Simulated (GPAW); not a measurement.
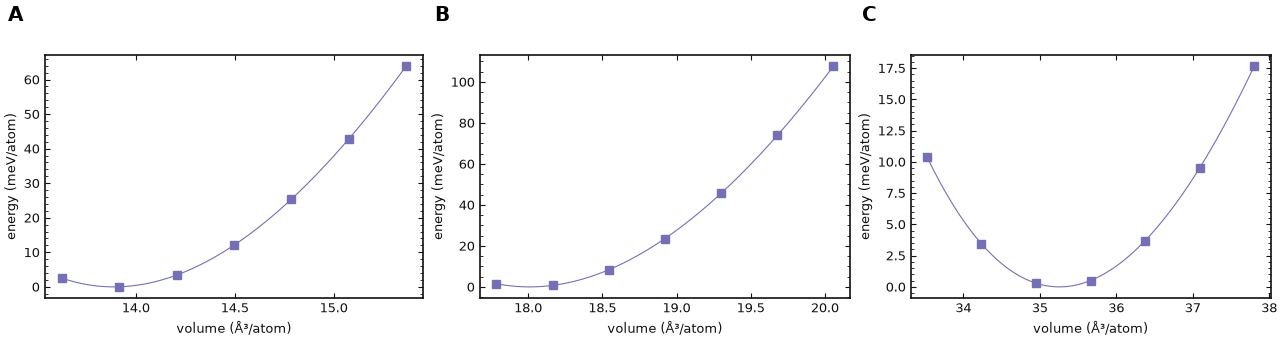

Each panel shows the energy against volume for one of these solids: CdI₂, P-3m1 (No. 164); Nb, Fm-3m (No. 225); SnO₂, R-3m (No. 166).

Method: PAW DFT in plane waves, on a grid or in atomic orbitals, no spin polarisation; energies at scaled volumes of the given cell, shape and fractions fixed, counted from the fit's minimum, third-order Birch-Murnaghan fit (GPAW 26.7.0). Level: PBEsol.

Question: Match the panels to the solids.

Answer: A is SnO₂ (energy from 0.04 meV/atom to 63.82 meV/atom, V0 13.89 Å³/atom, B0 158 GPa); B is Nb (energy from 1 meV/atom to 108 meV/atom, V0 18.01 Å³/atom, B0 177 GPa); C is CdI₂ (energy from 0.30 meV/atom to 17.64 meV/atom, V0 35.26 Å³/atom, B0 35.4 GPa).

For CdI₂, limits of the calculation: the atomic fractions, and in a volume scan the shape, are frozen while scaling, which makes layered, chain and framework solids too stiff.

For SnO₂, limits of the calculation: the atomic fractions, and in a volume scan the shape, are frozen while scaling, which makes layered, chain and framework solids too stiff.

Timing: 3 timed runs behind this (PBEsol equation of state) needed 70 s to 12 min of wall time each, on one thread of various AMD EPYC, Arm Neoverse and Intel Xeon processors. The hosts were shared, so the times are rough.
